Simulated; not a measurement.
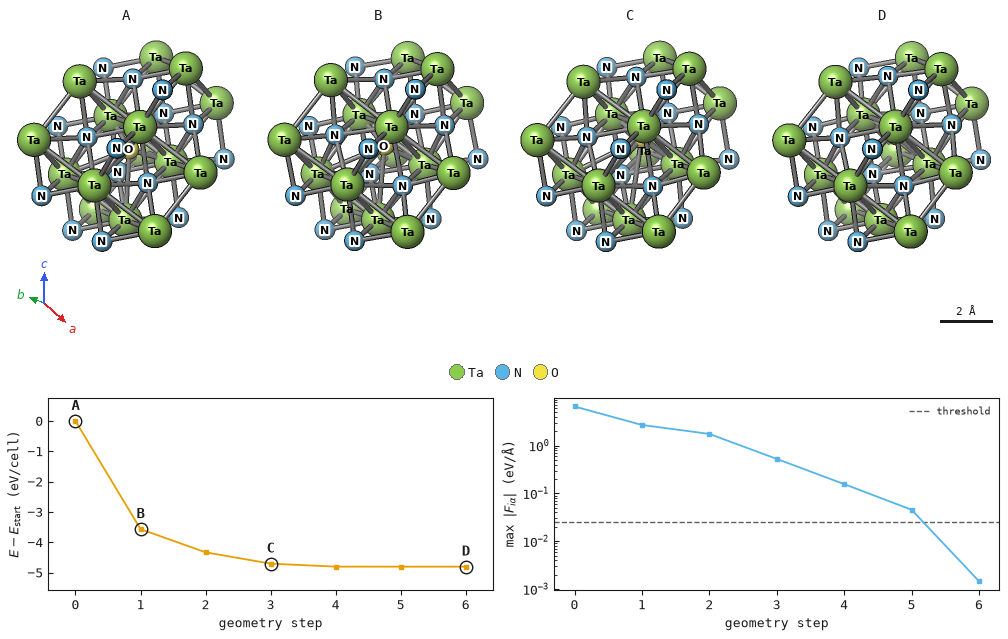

Frames of a relaxation of a defect cell of composition Ta16N16O, marked on the history of the run. The picture is a ball-and-stick view of the atoms within 4.2 Å of the atom that moves most (axes of the conventional cell (2 times the calculation's cell) (origin shifted)), seen slightly off an axis. Lengths and directions refer to the drawn axes.

Case: O interstitial, charge +0, atoms relaxed at the host's cell.

Level of theory: DFT PBE, scalar-relativistic, plane waves, PAW. Set-up: plane-wave cutoff 420 eV; k-point mesh 5 × 5 × 5; occupations gaussian; smearing width 0.1 eV; no spin polarisation; atoms relaxed in a fixed cell; force threshold 0.025 eV/Å; at most 45 steps.

Describe the path.

Answer. The O atom moves most: 0.70 Å along [1 0 2]. Largest moves by element: O 0.70 Å, Ta 0.16 Å, N 0.14 Å. The lattice vectors keep their values. Near-neighbour distances that change, for instance: O–Ta 2.761 → 3.349 Å, N–O 1.851 → 2.359 Å, Ta–Ta 2.950 → 3.229 Å, N–Ta 2.236 → 2.380 Å. Bond angles that change, for instance: Ta–O–Ta 105.7° → 119.8°, Ta–N–Ta 80.8° → 84.3°, Ta–N–Ta 82.5° → 85.8°. Over 6 geometry steps the energy falls by 4.802 eV per cell of the calculation. The largest force component goes from 6.5 to 0.0015 eV/Å. Cost: 12 min on 4 threads of Arm Neoverse V1, with other jobs on the host, peak memory 2.8 GiB. From step 0 to 1: N and O atoms move most (0.20 Å), energy −3.564 eV per cell of the calculation. From step 1 to 3: the O atom moves most (0.34 Å), energy −1.139 eV per cell of the calculation. From step 3 to 6: the O atom moves most (0.17 Å), energy −99.5 meV per cell of the calculation.

```csv
step,"E − E(0), meV/atom","largest force component, eV/Å"
0,0.00,6.5379
1,-108.00,2.6887
2,-131.20,1.7460
3,-142.51,0.5241
4,-145.49,0.1559
5,-145.52,0.0454
6,-145.53,0.0015
```

Limits of the set-up: the periodic images lie only 7.7 Å apart, so the values are limited by the cell's size.
